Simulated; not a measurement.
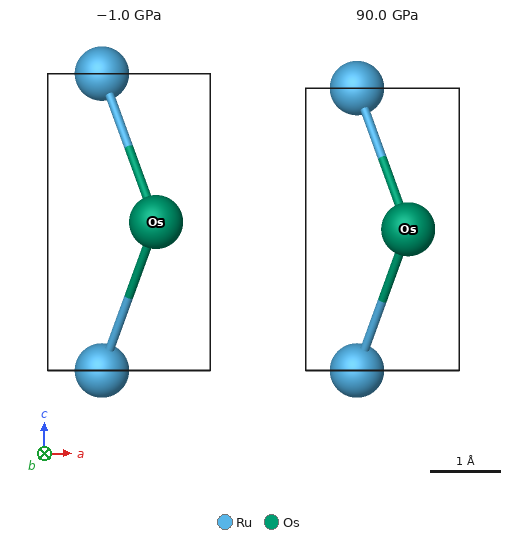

Solid OsRu (set up in P-6m2), relaxed (cell and atoms) at several target pressures. The picture shows the first and the last member. A ball-and-stick model of the cell of the calculation, seen along the b axis.

Computed with an electronic-structure code: DFT PBEsol, scalar-relativistic, plane waves, PAW. Set-up: plane-wave cutoff 420 eV; k-point mesh 18 × 18 × 10; occupations gaussian; smearing width 0.1 eV; no spin polarisation; cell and atoms relaxed; force threshold 0.008 eV/Å.

```csv
pressure (GPa),volume (Å³/atom),a (Å),c (Å)
−1.0,13.644,2.710,4.289
0.0,13.608,2.708,4.286
1.0,13.576,2.706,4.283
4.0,13.473,2.698,4.273
12.0,13.222,2.681,4.248
25.0,?,?,?
50.0,12.302,2.615,4.155
90.0,11.609,2.563,4.080
```

Q: Fill in the missing row.

A: Murnaghan's form V = V₀(1 + B′P/B₀)^(−1/B′), with V₀ = 13.608 Å³ from the row at zero pressure, fits the other rows with B₀ = 395 GPa and B′ = 4.31 (largest miss 0.003 Å³). At 25.0 GPa it gives 13.608 × (1 + 4.31 × 25.0/395)^(−1/4.31) = 12.867 Å³ per atom. The calculation gives 12.866 Å³/atom (a = 2.656 Å, c = 4.213 Å). The estimate is 0.001 Å³/atom too high. From the first member to the last: Ru–Ru 2.710 → 2.563 Å, Os–Os 2.710 → 2.563 Å, Os–Ru 2.655 → 2.520 Å.

The whole series:

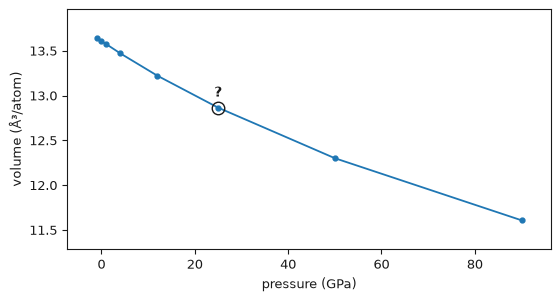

Run times: 8 of the runs behind this (inputs of 2 atoms) needed 47 to 92 s of wall time each (median 73 s), on one thread (processor not recorded). Among them: PBEsol cell relaxation, 66 s. The program was a development build.
